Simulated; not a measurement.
A periodic structure is given below.

```
Co
1.0
     3.52035    0.00000    0.00000
     0.00000    3.52035    0.00000
     0.00000    0.00000    3.52035
Co
4
Cartesian
  0.0000 0.0000 0.0000
  0.0000 1.7602 1.7602
  1.7602 0.0000 1.7602
  1.7602 1.7602 0.0000
```

**Summarise the structure in words.**

The element is cobalt. Space group Fm-3m (No. 225), lattice face-centred cubic. In terms of structure types, this is face-centred cubic (Cu type). The cell holds four atoms. The coordination shell of Co holds twelve Co in a cuboctahedral arrangement at 2.49 Å. The bonds build a three-dimensional framework.

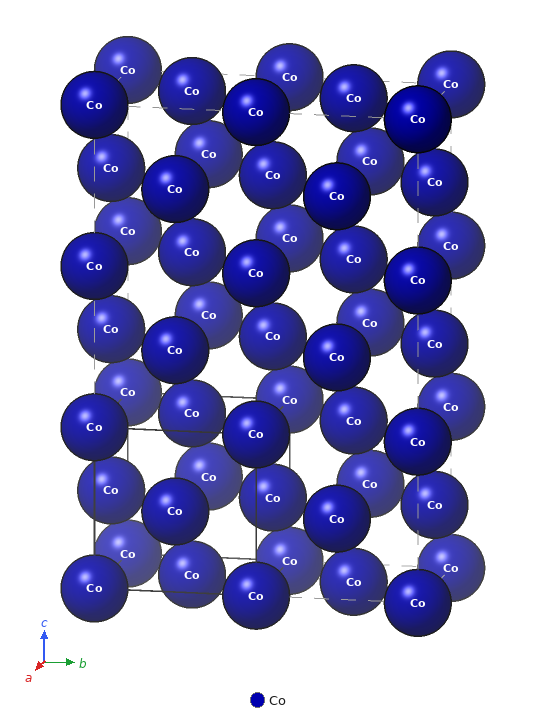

We look at a spheres-only model of the crystal slightly off an axis. A 1×2×3 array of cells is drawn; the conventional unit cell has the solid edges. Colours: cobalt blue.

Its origin is a structure based on an entry of the Crystallography Open Database. Relaxation method: DFT PBE, scalar-relativistic, plane waves, PAW.

Timing: a run of the PBE cell relaxation behind this took 38 s of wall time on one thread of Arm Neoverse V1, with a peak memory of 0.35 GiB. The host was shared, and the program was a development build.
